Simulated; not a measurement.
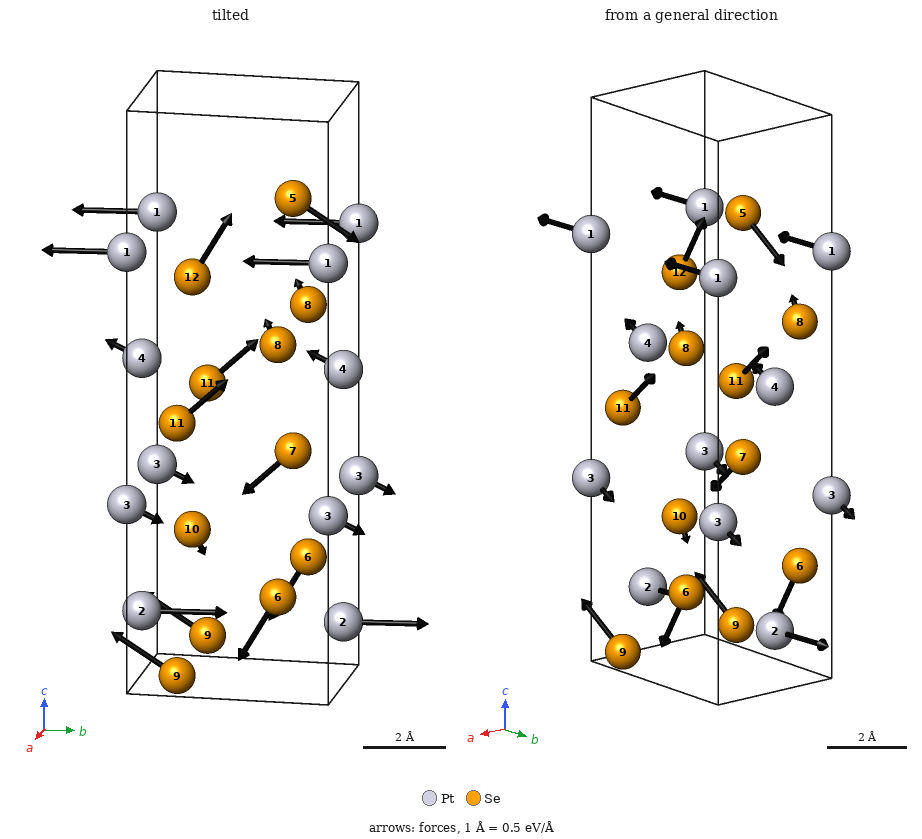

The figure gives a spheres-only picture of the atoms, viewed slightly off an axis and from a general direction. Lines trace the edges of the simulation cell. The arrows are the computed forces on the atoms.

System: PtSe2. Calculation details: DFT PBEsol, scalar-relativistic, plane waves, PAW; a basis cut at 420 eV, the zone sampled with 13×9×4 points, Gaussian smearing of 0.15 eV, no spin polarisation.

Question: Do the forces show a relaxed structure?

Answer: No. The atoms still feel forces of up to about 0.85 eV/Å, far above a usual threshold of 0.01 to 0.03 eV/Å.

Source of the structure: a structure as deposited in the Crystallography Open Database. The crystal was then opened or pressed together across a cut. It was the input of a calculation with the program.

Cost: the PBEsol single point behind this (12 atoms in its input) took 2.2 min (wall time) on 2 threads of Arm Neoverse V1, with a peak memory of 2.6 GiB. The host was shared, and the program was a development build.
